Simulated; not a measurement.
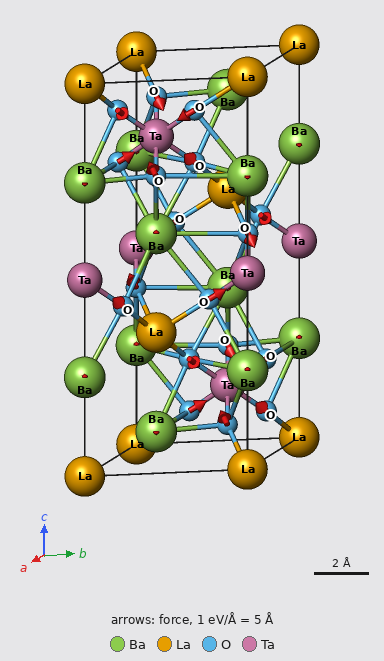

Starting geometry of solid Ba2LaTaO6 (set up in R-3) with the computed forces as red arrows. The picture is a ball-and-stick view of the conventional cell (3 times the calculation's cell), seen slightly off an axis. Lengths and directions refer to the drawn axes.

Level of theory: DFT PBE, scalar-relativistic, plane waves, PAW. Set-up: plane-wave cutoff 420 eV; k-point mesh 6 × 6 × 6; occupations gaussian; smearing width 0.02 eV; no spin polarisation; cell and atoms relaxed; force threshold 0.005 eV/Å; at most 80 steps.

Is this structure relaxed? If not, where do the atoms go?

Answer. It isn't relaxed: the largest force vector, on O atoms, is 0.16 eV/Å. The final displacements have little in common with the starting forces (cosine between the two patterns 0.29). The largest moves relative to the cell, 0.031 Å, are those of O atoms. Largest moves by element: O 0.031 Å, Ba 0.009 Å. La and Ta stay in place. The drawn cell changes as follows: a = b 6.221 → 6.186 Å (−0.6 %), c 15.000 → 14.895 Å (−0.7 %); the volume changes by −1.8 %. Some distances before and after: Ba–O 2.762 → 2.718 Å, Ba–O 3.042 → 3.012 Å, Ba–O 3.474 → 3.484 Å, O–Ta 2.029 → 2.018 Å. The space group stays R-3 (No. 148). The energy falls by 2.5 meV per atom in 4 accepted moves (8 points after the start). The largest force component goes from 0.13 to 0.00045 eV/Å. The pressure goes from −2.20 to 0.00 GPa. The line search rejected the trial steps at points 1, 3 of the run, counted from 0. The SCF was repeated twice at an unchanged geometry on a basis and grid sized afresh for the cell, which shifted the energy by 0.7 meV per atom at most.

A run of the PBE cell relaxation behind this (10 atoms in its input) took 36 s of wall time on 8 threads of Arm Neoverse V1, with a peak memory of 0.96 GiB. Launch command: `dft run input.yaml --threads 8 --pin off --max-ram 14336MiB --backend cpu --events-out ev --progress --plain --runs-dir out`. The host was shared with other jobs. The program was a development build.
